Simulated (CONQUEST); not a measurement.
## Energy of NbRh along an even scaling of the cell

System: NbRh (2 atoms in the cell).
Method: Kohn-Sham DFT of a periodic cell, PBE, PseudoDojo NC PBE, no spin polarisation (CONQUEST 1.3).

The 7 runs differ only in the geometry, by an even scaling of the cell at fixed fractional positions. The structure derives from an entry of the Crystallography Open Database.

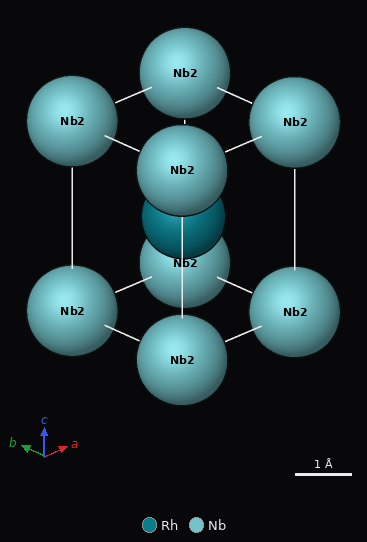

Figure 1. The structure of run 4 (spheres-only view of the cell of the calculation, seen at an oblique angle; atoms are numbered from 1 in the order of the input).

## Input of run 4
```
IO.Title NbRh
IO.Coordinates coords.dat
IO.FractionalAtomicCoords T
IO.Iprint 2
IO.Iprint_init 1
General.NumberOfSpecies 2
General.PseudopotentialType hamann
AtomMove.TypeOfRun static
AtomMove.FullStress T
Grid.PointsAlongX 32
Grid.PointsAlongY 32
Grid.PointsAlongZ 36
DM.SolutionMethod diagon
Diag.MPMesh T
Diag.GammaCentred T
Diag.MPMeshX 8
Diag.MPMeshY 8
Diag.MPMeshZ 6
Diag.kT 0.00183747
minE.SCTolerance 1e-6
SC.MaxIters 100
IO.AtomChargeOutput T
%block ChemicalSpeciesLabel
1 102.910 Rh
2 92.910 Nb
%endblock
```

Command:
```bash
Conquest
```

Lattice vectors (Å) and fractional positions of run 4:
```
   2.842000    0.000000    0.000000
   0.000000    2.842000    0.000000
   0.000000    0.000000    3.809000
Rh  0.500000  0.500000  0.500000
Nb  0.000000  0.000000  0.000000
```

Run 6 has the same physical settings and fractional positions; its lattice vectors (Å) are:
```
   2.879399    0.000000    0.000000
   0.000000    2.879399    0.000000
   0.000000    0.000000    3.859124
```

## Results, with one run withheld

| run | volume per atom (Å³) | free energy per atom, from the lowest run given (meV) | pressure (GPa) |
| --- | --- | --- | --- |
| 1 | 14.460 | 122.47 | 27.95 |
| 2 | 14.767 | 75.31 | 21.62 |
| 3 | 15.075 | 39.32 | 15.33 |
| 4 | 15.383 | 15.76 | 9.85 |
| 5 | 15.690 | 1.99 | 4.48 |
| 6 | 15.998 | ? | ? |
| 7 | 16.306 | 0.00 | −3.40 |

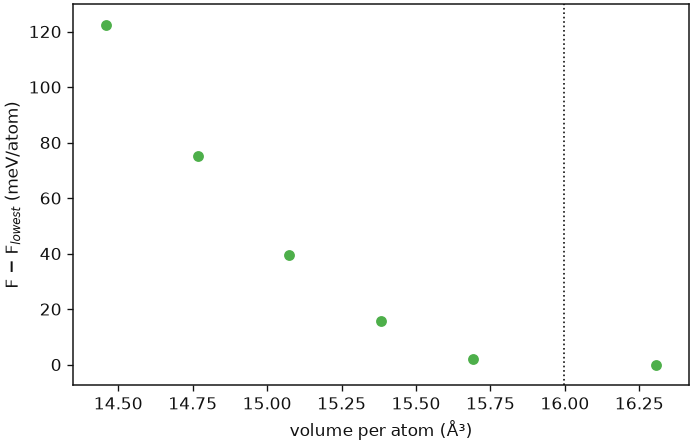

Figure 2. Free energy per atom of the runs given; the dotted line marks run 6.

Estimate the energy of run 6 from the others.

A cubic polynomial in V^(−2/3) (the Birch–Murnaghan form), fitted to the 6 runs given, misses them by at most 0.39 meV per atom. With x = V^(−2/3) − 0.16254 Å⁻², it reads F = 24.027 + 10446 x + 1.0182e+06 x² + 2.5041e+06 x³ (meV per atom). At run 6 it gives −3.08 meV per atom, and the run itself gives −2.40. The slope of the fit gives a pressure −dF/dV of 0.40 GPa there, and the run prints 0.53 GPa. The two needn't agree exactly: the fit is approximate, and the printed stress is taken on a finite basis. The fit has its minimum at 16.028 Å³ per atom, where V d²F/dV² gives 215 GPa. Cell shape and fractional positions are held, so this is the stiffness under even scaling; the relaxed bulk modulus wasn't computed. So low a polynomial doesn't follow these energies more closely.

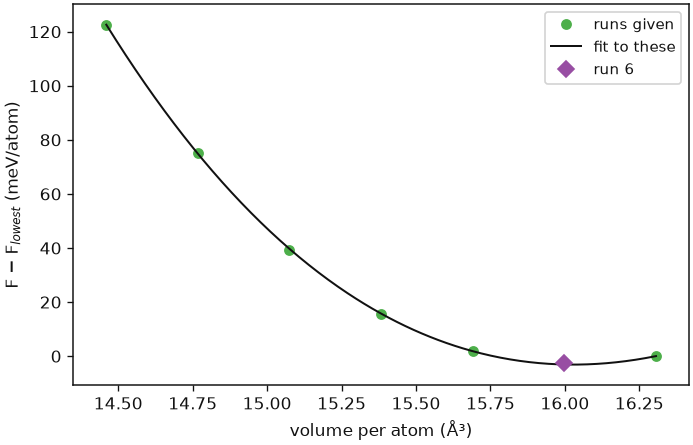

Figure 3. The fit and the withheld run.

## Some lines of the output (run 6)
```
[...]
          DFT Total Energy                 :      -179.581261586173412 Ha
          Free Energy (E-TS)               :      -179.582489688341269 Ha
          DFT Total Energy                 :      -179.581519670882756 Ha
          Free Energy (E-TS)               :      -179.582440914378992 Ha
          DFT Total Energy                 :      -179.581809451322044 Ha
          Free Energy (E-TS)               :      -179.582440647573407 Ha
          DFT Total Energy                 :      -179.581810134570105 Ha
          Free Energy (E-TS)               :      -179.582440814613847 Ha
          DFT Total Energy                 :      -179.581810575265536 Ha
          Free Energy (E-TS)               :      -179.582440025833080 Ha
          DFT Total Energy                 :      -179.581809773629345 Ha
      | Free Energy as E-TS      =      -179.582440025833080 Ha
      |* DFT total energy        =      -179.581809773629345 Ha
    force: Average pressure:      0.53027120 GPa
```

Notes: With a small basis of atomic orbitals these values can differ much from converged plane-wave results.

Timing: 7 timed runs behind this (PBE equation of state) needed 96 s to 1.8 min of wall time each (median 1.7 min), on one thread of AMD EPYC 9R45 (Zen 5). The hosts were shared with other jobs.
